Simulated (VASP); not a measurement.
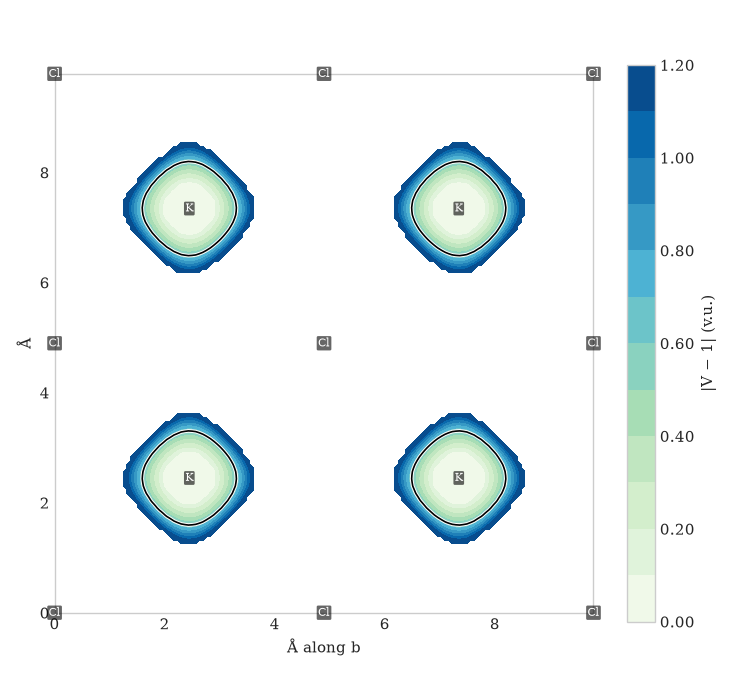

Bond-valence mismatch |V − 1| for K+ in K₂TiCl₆ (Fm-3m, No. 225) on the section x = 0.250 (parallel to b and c; the dashed line is one cell); the black line is the 0.6 v.u. contour, and values above the scale's top are cut off.

At each point the valence sum V of a K+ ion is computed from the anions within 5 Å (s = exp((R0 − d)/b), R0 fitted to published crystal structures with b = 0.37 Å; R0: K+–Cl 2.509 Å). Points too close to the other cations are excluded (2.8 Å from Ti). The other K+ ions are ignored. This is an empirical screen for pathways, not an energy calculation.

Source of the atomic positions: an entry of the Crystallography Open Database, as set up for an electronic-structure calculation.

```cif
data_structure
_symmetry_space_group_name_H-M 'P 1'
_symmetry_Int_Tables_number 1
_cell_length_a 9.7920
_cell_length_b 9.7920
_cell_length_c 9.7920
_cell_angle_alpha 90.000
_cell_angle_beta 90.000
_cell_angle_gamma 90.000
_cell_volume 938.89
loop_
_atom_site_label
_atom_site_type_symbol
_atom_site_fract_x
_atom_site_fract_y
_atom_site_fract_z
_atom_site_occupancy
Ti1 Ti 0.00000 0.00000 0.00000 1
K1 K 0.25000 0.25000 0.75000 1
K2 K 0.25000 0.75000 0.75000 1
Cl1 Cl 0.00000 0.00000 0.76000 1
Cl2 Cl 0.50000 0.00000 0.74000 1
Cl3 Cl 0.50000 0.26000 0.00000 1
Cl4 Cl 0.76000 0.00000 0.00000 1
Cl5 Cl 0.50000 0.74000 0.00000 1
Cl6 Cl 0.24000 0.00000 0.00000 1
Ti2 Ti 0.00000 0.50000 0.50000 1
K3 K 0.25000 0.75000 0.25000 1
K4 K 0.25000 0.25000 0.25000 1
Cl7 Cl 0.00000 0.50000 0.26000 1
Cl8 Cl 0.50000 0.50000 0.24000 1
Cl9 Cl 0.50000 0.76000 0.50000 1
Cl10 Cl 0.76000 0.50000 0.50000 1
Cl11 Cl 0.50000 0.24000 0.50000 1
Cl12 Cl 0.24000 0.50000 0.50000 1
Ti3 Ti 0.50000 0.00000 0.50000 1
K5 K 0.75000 0.25000 0.25000 1
K6 K 0.75000 0.75000 0.25000 1
Cl13 Cl 0.50000 0.00000 0.26000 1
Cl14 Cl 0.00000 0.00000 0.24000 1
Cl15 Cl 0.00000 0.26000 0.50000 1
Cl16 Cl 0.26000 0.00000 0.50000 1
Cl17 Cl 0.00000 0.74000 0.50000 1
Cl18 Cl 0.74000 0.00000 0.50000 1
Ti4 Ti 0.50000 0.50000 0.00000 1
K7 K 0.75000 0.75000 0.75000 1
K8 K 0.75000 0.25000 0.75000 1
Cl19 Cl 0.50000 0.50000 0.76000 1
Cl20 Cl 0.00000 0.50000 0.74000 1
Cl21 Cl 0.00000 0.76000 0.00000 1
Cl22 Cl 0.26000 0.50000 0.00000 1
Cl23 Cl 0.00000 0.24000 0.00000 1
Cl24 Cl 0.74000 0.50000 0.00000 1
```

> In the whole crystal, how are the regions below 0.6 v.u. connected (counting the regions that come within 0.6 Å of a K site)?

No path at this level: the regions are isolated pockets that do not connect across cells.

> At which mismatch do paths open?

No path opens below 0.7 v.u. These are grid estimates, good to about 0.1 v.u.

> What is the valence sum at the K sites themselves?

0.91 v.u., against the formal 1.

Run time: the PBE single point behind this (9 atoms in its input) took 7.8 min of wall time on one MPI rank of AMD EPYC 7R43 (Zen 3). Command: `mpirun -np 1 vasp_std > vasp.out`. The host was shared with other jobs, which can slow a run.
